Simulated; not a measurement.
## Electronic structure of C in real space

```
CELL_PARAMETERS angstrom
2.46658 0.00000 0.00000
-1.23329 2.13612 0.00000
0.00000 0.00000 28.99441
ATOMIC_POSITIONS crystal
C 0.66667 0.33333 0.59767
C 0.66667 0.33333 0.09767
C 0.66667 0.33333 0.40233
C 0.66667 0.33333 0.90233
C 0.00000 0.00000 0.25011
C 0.33333 0.66667 0.90233
C 0.00000 0.00000 0.75011
C 0.66667 0.33333 0.25011
C 0.33333 0.66667 0.40233
C 0.33333 0.66667 0.75011
C 0.33333 0.66667 0.09767
C 0.33333 0.66667 0.59767
```

Space group P6₃/mmc; a structure from a database of computed crystals, not necessarily the ambient phase.

These are results of an electronic-structure code, DFT PBE, scalar-relativistic, plane waves, PAW, not measurements.

In a PAW calculation such maps are meaningful between the atoms, not at the nuclei.

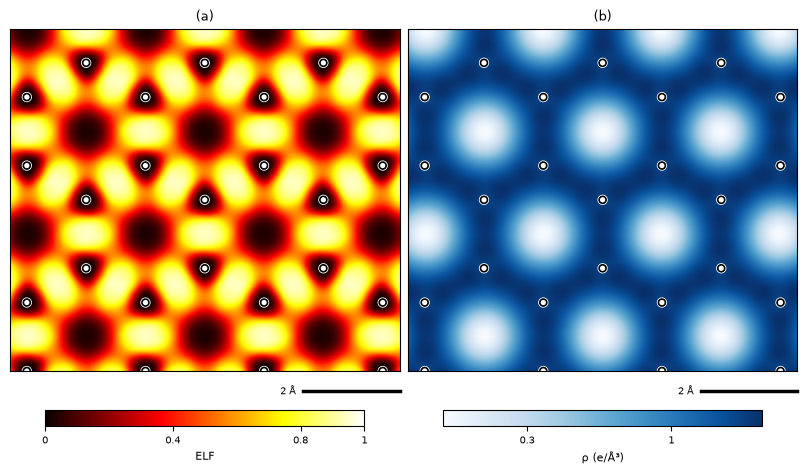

Figure 1. (a) electron localisation function; (b) valence charge density (pseudo) on the (001) plane of the conventional cell. Circles mark the nuclei in the plane (C).

Interpret the plot.

Answer. Atoms in the plane: C. C–C (1.42 Å): the density is about 2 e/Å³ at the midpoint; the ELF peaks at about 0.95 between the atoms. Between the atoms the lowest density in this plane is 0.15 e/Å³.

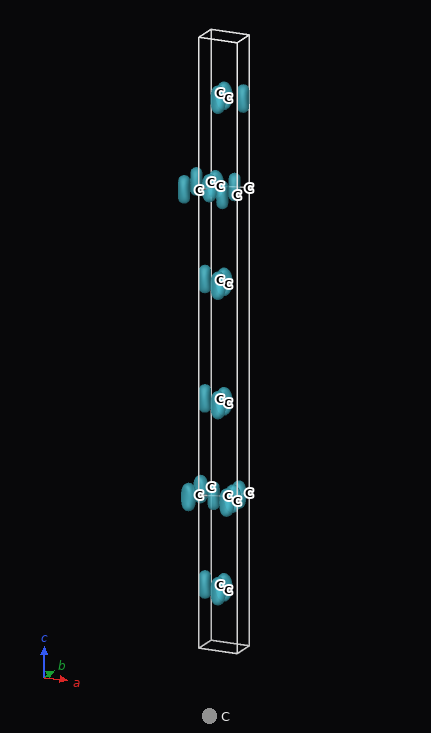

Figure 2. Isosurface of the electron localisation function at 0.8 (cyan), seen slightly off an axis. Only the valence region is drawn (cores and ρ < 0.01 e/Å³ removed). Sticks mark near contacts.

Identify the bonds, lone pairs and shells in this picture.

Answer. The ELF exceeds this value in 18 regions between bonded C–C atoms, counted in one cell of 12 atoms. Any copies at cell faces, edges or corners count once.

Does the calculation make it a metal, or give it a gap?

Answer. It has no gap at the Fermi level at this level of theory.

Timing: a run of the PBE cell relaxation behind this (12 atoms in its input) took 8.3 min of wall time on 4 threads of Intel Xeon at 2.5 GHz (Skylake/Cascade Lake), with a peak memory of 0.7 GiB. The command was `dft run input.yaml --threads 4 --pin off --max-ram 12288MiB --backend cpu --events-out ev --progress --plain --runs-dir out`. The host was shared with other jobs. The program was a development build.
